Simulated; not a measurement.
Here is a crystal structure:

```cif
data_structure
_symmetry_space_group_name_H-M 'P 1'
_symmetry_Int_Tables_number 1
_cell_length_a 4.0535
_cell_length_b 4.0535
_cell_length_c 4.3912
_cell_angle_alpha 90.000
_cell_angle_beta 90.000
_cell_angle_gamma 90.000
_cell_volume 72.15
loop_
_atom_site_label
_atom_site_type_symbol
_atom_site_fract_x
_atom_site_fract_y
_atom_site_fract_z
_atom_site_occupancy
Cu1 Cu 0.25000 0.25000 0.25000 1
Cu2 Cu 0.25000 0.75000 0.75000 1
Cu3 Cu 0.75000 0.75000 0.25000 1
Cu4 Cu 0.75000 0.25000 0.75000 1
O1 O 0.00000 0.00000 0.00000 1
O2 O 0.50000 0.50000 0.50000 1
```

Question: Summarise the structure in words.

Answer: The compound is Cu2O. It belongs to space group P4_2/nnm (No. 134) and has a primitive tetragonal lattice. One cell contains 4 Cu, 2 O, 6 atoms in all. Cu bonds to two O in a linear arrangement at 1.81 Å. O is coordinated by four Cu in a tetrahedral arrangement at 1.81 Å. Some metal-metal contacts may not be counted. The bonds build a three-dimensional framework.

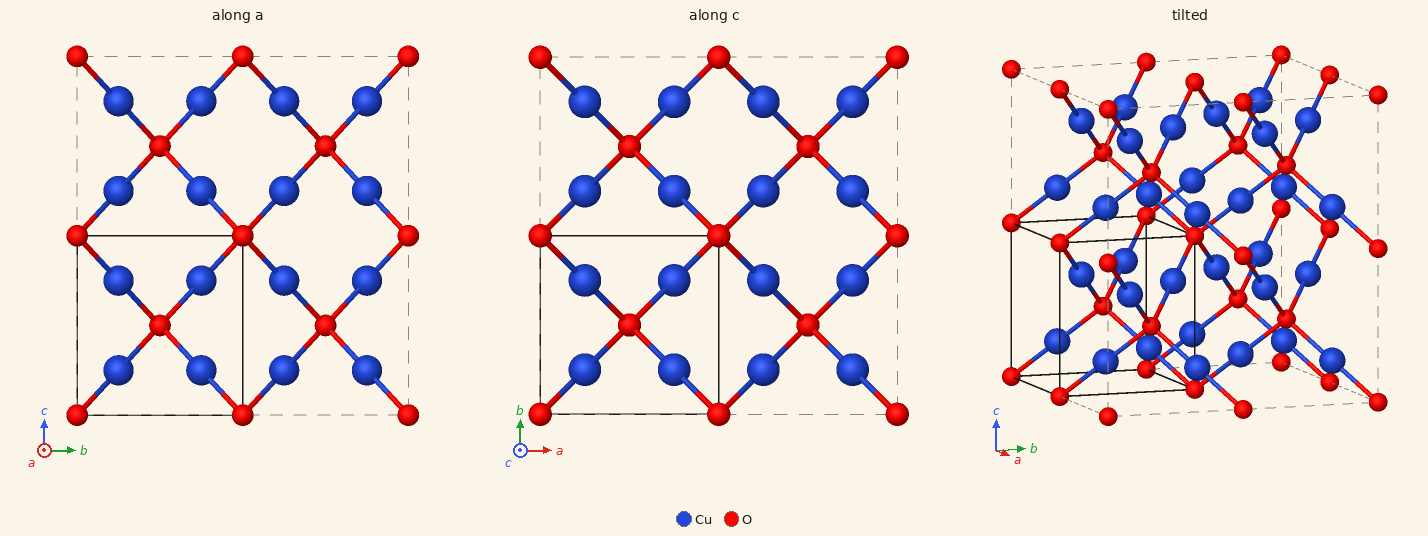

The figure gives a ball-and-stick picture of the atoms, viewed along the a axis, along the c axis and slightly off an axis. The conventional unit cell (solid box) is repeated to 2×2×2 cells. Colours: copper blue, oxygen red.

The model was built from a structure as deposited in the Crystallography Open Database. The cell was then strained or its atoms displaced on purpose. The program was used for an electronic-structure calculation on it.

At this level of theory the run's own cell isn't at rest (compressed, at 6 GPa), so its distances can differ from those at equilibrium, the more so the softer the solid.

The PBEsol single point behind this (6 atoms in its input) took 8.9 s on 2 threads of Arm Neoverse V1, with a peak memory of 0.48 GiB. Command: `dft run input.yaml --threads 2 --pin off --max-ram 5120MiB --backend cpu --events-out ev --progress --plain --runs-dir out`. The host was shared with other jobs. The program was a development build.
